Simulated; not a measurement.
# WSeS: what the electrons do

Space group P-3m1. The cell comes from a database of computed structures, not from a measurement.

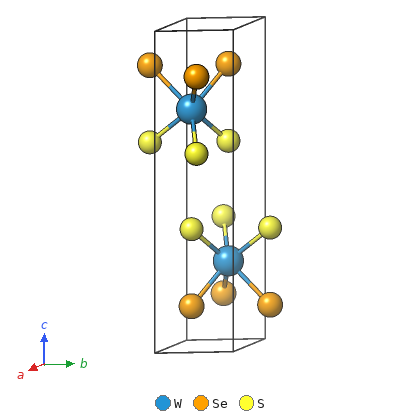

The conventional cell.

```yaml
crystal:
  lattice:
    - [3.24811, 0.00000, 0.00000]
    - [-1.62406, 2.81295, 0.00000]
    - [0.00000, 0.00000, 13.45876]
  atoms:
    - { symbol: W, position: [0.33333, 0.66667, 0.25685] }
    - { symbol: W, position: [0.66667, 0.33333, 0.74315] }
    - { symbol: Se, position: [0.33333, 0.66667, 0.86928] }
    - { symbol: Se, position: [0.66667, 0.33333, 0.13072] }
    - { symbol: S, position: [0.66667, 0.33333, 0.37024] }
    - { symbol: S, position: [0.33333, 0.66667, 0.62976] }
```

Computed with DFT r2SCAN, scalar-relativistic, plane waves, PAW.

Core electrons are frozen (PAW), so the maps are meaningful between the atoms, not at the nuclei.

### 1. Bonding charge

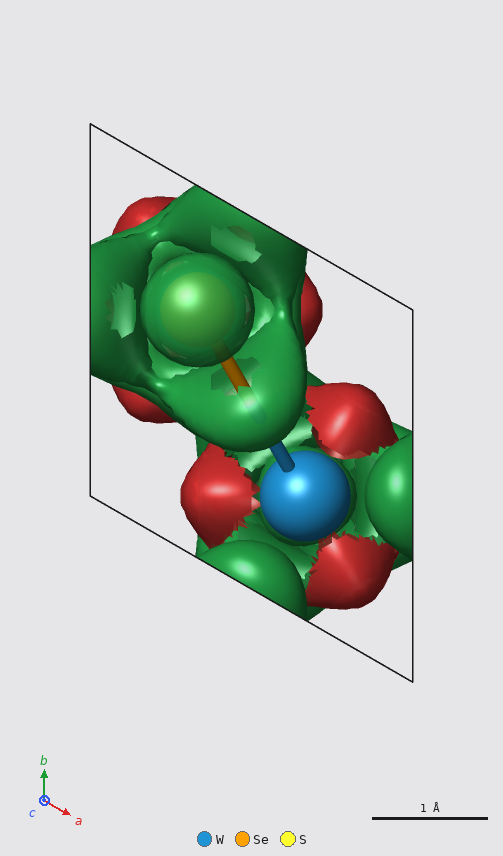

Density of the crystal less the sum of free-atom densities: green surfaces at +0.05 and red ones at −0.05 e/Å³, in the conventional cell seen along the c axis (the regions close to the nuclei are left out). Cores are masked to 1.0 Å (W), 0.8 Å (Se) and 0.7 Å (S).

What does the deformation density say about the bonding?

Answer. S–W (2.42 Å): Δρ is +0.12 e/Å³ at the midpoint. Se–W (2.53 Å): Δρ is +0.11 e/Å³ at the midpoint, with a peak of 0.13 e/Å³ 1.1 Å from Se: bond charge of a polar bond. W–W (3.25 Å): Δρ is +0.02 e/Å³ at the midpoint. Over the whole cell, outside the masked cores, the largest gain, 0.16 e/Å³, lies 0.9 Å from a sulfur nucleus and 1.5 Å from a tungsten one, and the largest loss lies at the edge of the masked core of W. In all about 0.23 e an atom is rearranged against the free atoms. Bader charges: W +1.32, Se −0.58 and S −0.75 e.

### 2. States by energy

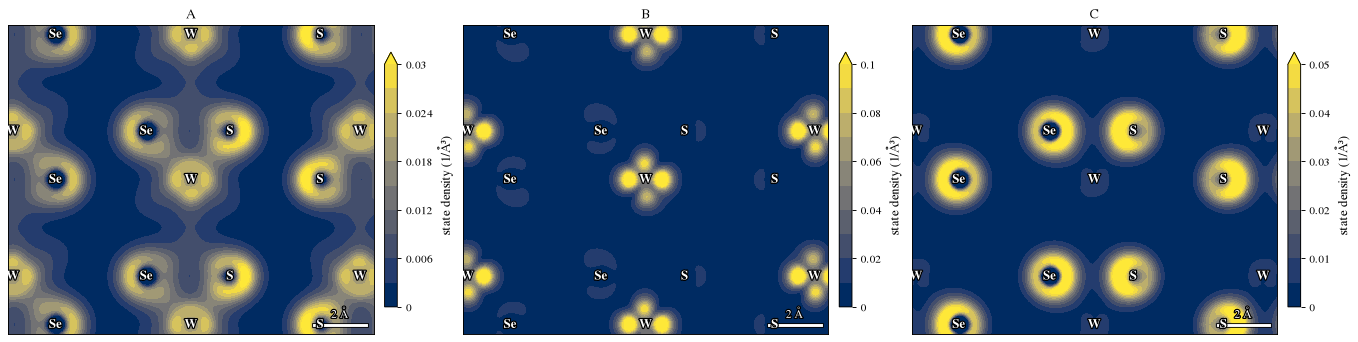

WSeS: densities of the states in three energy windows, on the (110) plane of the conventional cell.

The windows, about the valence-band maximum, are −16.0 to −13.3 eV, −7.3 to 0.0 eV and +1.3 to +1.9 eV. Which panel shows which?

Answer. Panel A: −7.3 to 0.0 eV, the whole upper valence band, mainly W 5d (35 %), S 3p (30 %) and Se 4p (30 %).
Panel B: +1.3 to +1.9 eV, the bottom of the conduction band, mainly W 5d (65 %), Se 4p (20 %) and S 3p (10 %).
Panel C: −16.0 to −13.3 eV, a separate group of bands (semicore or deep states), mainly Se 4s (40 %), S 3s (40 %) and W 5d (10 %).
The characters are Löwdin shares on a minimal set of atomic orbitals.

### 3. Moving an atom

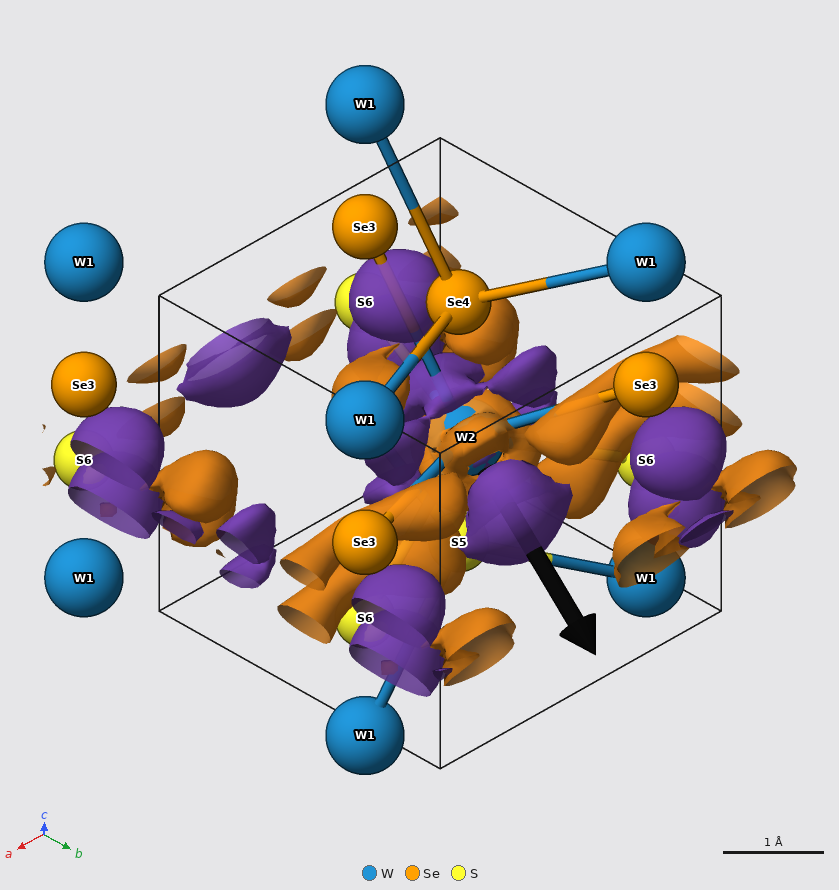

W2 was moved by 0.15 Å along [1 2 0] in the axes of the cell drawn (arrow, not to scale). Change of the density less the rigid motion of the neutral atom's own density: orange surfaces at +0.015 and purple ones at −0.015 e/Å³, in the cell of the calculation (origin moved) seen along [111].

Describe the electronic response.

Answer. About 0.16 e is rearranged in the cell. Outside the cores the largest gain lies at the edge of the masked cores of W and S, and the largest loss lies at the edge of the masked core of S.

How much does the computed force on the atom change?

Answer. The force on it changes by 2.87 eV/Å along the move, against it: a stiffness of about 19 eV/Å² for this sublattice shift.

### 4. Change of volume

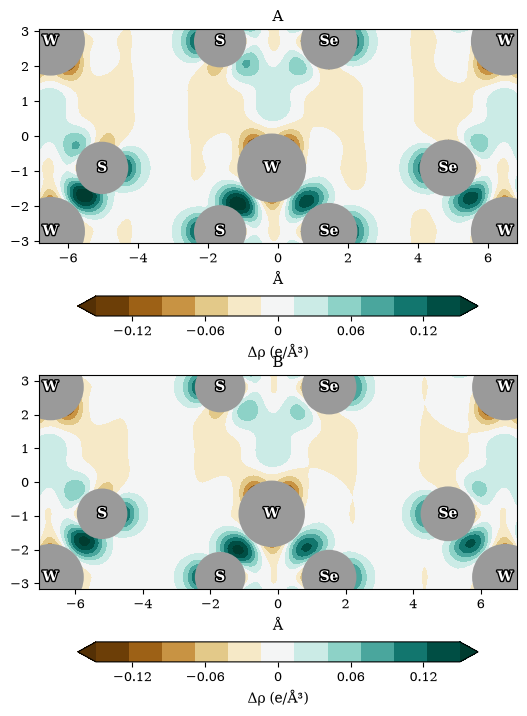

WSeS: deformation density on the (110) plane of the conventional cell at two volumes, with the same fractional coordinates and one colour scale. Grey discs cover the cores. Panel A has 90 % of the volume of panel B.

How do bonds, bonding charge and pressure respond to this change of volume?

Answer. From B to A, Se–W goes from 2.53 to 2.44 Å, and Δρ at its midpoint from +0.11 to +0.12 e/Å³.
The pressure is 0 GPa in B and 19 GPa in A.
Bader charges in B: W +1.32, Se −0.58 and S −0.75 e; in A: W +1.31, Se −0.56 and S −0.74 e.
The rearranged charge is 0.23 e an atom in B and 0.23 e in A.
The scaled cell isn't relaxed: forces reach 2.1 eV/Å.

### 5. Putting it together

Charge passes from W (Pauling electronegativity 2.36, the largest loss an atom) to S (2.58, the largest gain), the direction that the scale predicts; the Bader charges fall short of whole formal charges, as they usually do. The two pressures give a mean stiffness −ΔP/Δln V of about 179 GPa over this range, with the atoms held at their fractional positions.

Run times: 58 s (base cell), 16 s (state densities), 98 s (moved atom) and 59 s (scaled cell), on 2 threads of Arm Neoverse N1, on a shared host.
